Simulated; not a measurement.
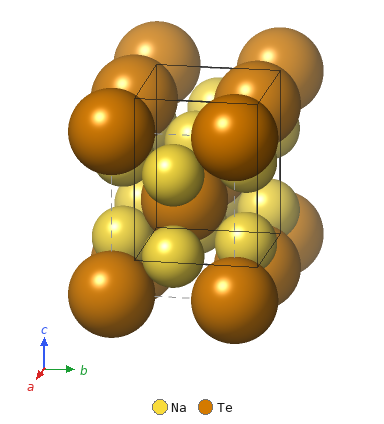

Structure drawing (space-filling), viewed slightly off an axis. Shown are 2×1×1 repeats of the conventional unit cell, one of them outlined in solid lines. Cell: a = 5.249 Å, b = 5.249 Å, c = 7.095 Å, α = 90.00°, β = 90.00°, γ = 90.00°.

This is Na₂Te. The space group is I4/mmm (No. 139); the lattice is body-centred tetragonal. Cell content 4 Na, 2 Te; Z = 2. The neighbours of Na are four Te in a tetrahedral arrangement at about 3.2 Å. Each Te is bonded to eight Na in a cubic arrangement at about 3.2 Å.

Its origin is a structure as deposited in the Crystallography Open Database. The cell was then strained or its atoms displaced on purpose. An electronic-structure calculation with the program was run on it.

Cost: the LDA single point behind this (3 atoms in its input) took 0.96 s of wall time on one thread (processor not recorded). The program was a development build.
